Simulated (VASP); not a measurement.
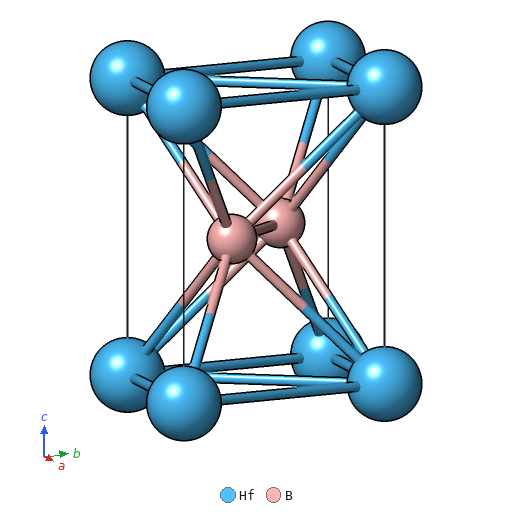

System: HfB₂, space group P6/mmm (No. 191). The picture shows the conventional cell.

Structure:
```cif
data_structure
_symmetry_space_group_name_H-M 'P 1'
_symmetry_Int_Tables_number 1
_cell_length_a 3.1220
_cell_length_b 3.1220
_cell_length_c 3.4503
_cell_angle_alpha 90.000
_cell_angle_beta 90.000
_cell_angle_gamma 120.000
_cell_volume 29.12
loop_
_atom_site_label
_atom_site_type_symbol
_atom_site_fract_x
_atom_site_fract_y
_atom_site_fract_z
_atom_site_occupancy
Hf1 Hf 0.00000 0.00000 0.00000 1
B1 B 0.66667 0.33333 0.50000 1
B2 B 0.33333 0.66667 0.50000 1
```

Method: plane-wave DFT, no spin polarisation; energies at scaled volumes of the given cell, shape and fractions fixed, counted from the fit's minimum, third-order Birch-Murnaghan fit (VASP 6.6.1). Level: PBE with D3(BJ).

```json
{"setting": "k mesh", "value": "8×8×8"}
{"setting": "occupations", "value": "Fermi–Dirac"}
{"setting": "smearing width", "value": "0.05 eV"}
{"setting": "potentials", "value": "VASP PAW PBE potentials, recommended"}
{"setting": "wave cutoff", "value": "520 eV"}
```

Describe the result: the energy and pressure against volume. The volume takes the values 9.32, 9.51, 9.71, 9.90, 10.10 Å³/atom.

A third-order Birch–Murnaghan fit gives V0 = 9.71 Å³/atom, B0 = 265 GPa and B′ = 3.9. The energy is 14.01 meV/atom at volume 9.32 Å³/atom and 11.81 meV/atom at 10.10 Å³/atom; the lowest computed point is at volume 9.71 Å³/atom (0.00 meV/atom). The pressure falls from 11.75 GPa at volume 9.32 Å³/atom to −9.61 GPa at 10.10 Å³/atom, and changes sign near 9.71 Å³/atom.

```tsv
volume (Å³/atom)	energy (meV/atom)	pressure (GPa)
9.32	14.01	11.75
9.51	3.46	5.61
9.71	0.00	0.03
9.90	2.99	-5.02
10.10	11.81	-9.61
```

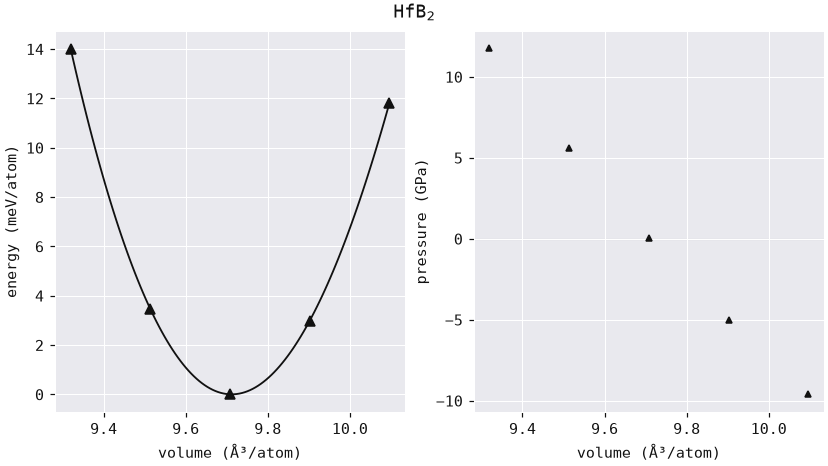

Note: the atomic fractions, and in a volume scan the shape, are frozen while scaling, which makes layered, chain and framework solids too stiff.

Time and hardware: 6 timed runs behind this (PBE+D3(BJ) equation of state; inputs of 3 atoms) took 9.9 to 57 s of wall time each (median 12 s), on one MPI rank of Intel Xeon Platinum 8375C (Ice Lake). Launch command: `mpirun -np 1 vasp_std > vasp.out`. The hosts were shared, so the times are rough.
